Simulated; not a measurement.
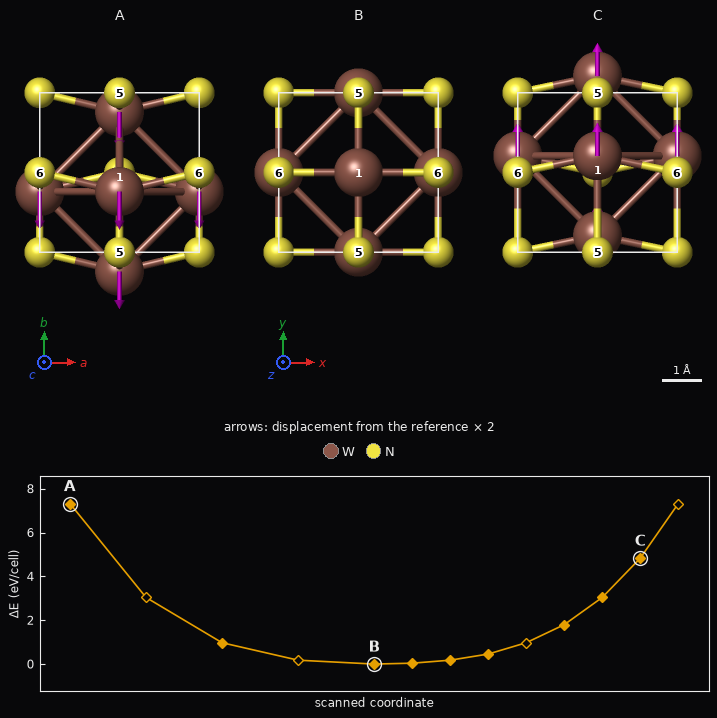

Frames of a one-coordinate scan of solid W$_{3}$N$_{4}$ (Pm-3m). Hollow markers are points alike by symmetry, not computed again. Style: ball-and-stick. Shown: the cell of the calculation, along the c axis. Purple arrows: displacements from the reference.

These are results of an electronic-structure code, DFT PBEsol, scalar-relativistic, plane waves, PAW, not measurements. Set-up: plane-wave cutoff 420 eV; k-point mesh 10 × 10 × 10; occupations gaussian; smearing width 0.15 eV; no spin polarisation. Energies (free energies at the smearing named) are counted from the relaxed crystal.

Question: What is being scanned?

Answer: The whole W sublattice is shifted rigidly, along Cartesian [0 1 0], all else fixed. In the frames the displacement is −0.50 Å (A), 0.00 Å (B), 0.4375 Å (C). Of the computed points the lowest is at the displacement 0.00 Å, 0.00 eV/cell. The end points stand at 7.32 eV/cell (−0.50 Å) and 7.32 eV/cell (0.50 Å). The well is symmetric. At the highest point the shortest interatomic distance is 1.59 Å, against 2.09 Å in the reference. The distortion takes the space group from Pm-3m to P4mm.

Cost: 9 of the runs behind this (PBEsol single point; inputs of 7 atoms) needed 3.6 to 18 s of wall time each (median 13 s), on 2 threads of Intel Xeon at 2.7 GHz. Launch command: `dft run input.yaml --threads 2 --pin off --max-ram 5120MiB --backend cpu --events-out ev --progress --plain --runs-dir out`. The hosts were shared with other jobs. The program was a development build.
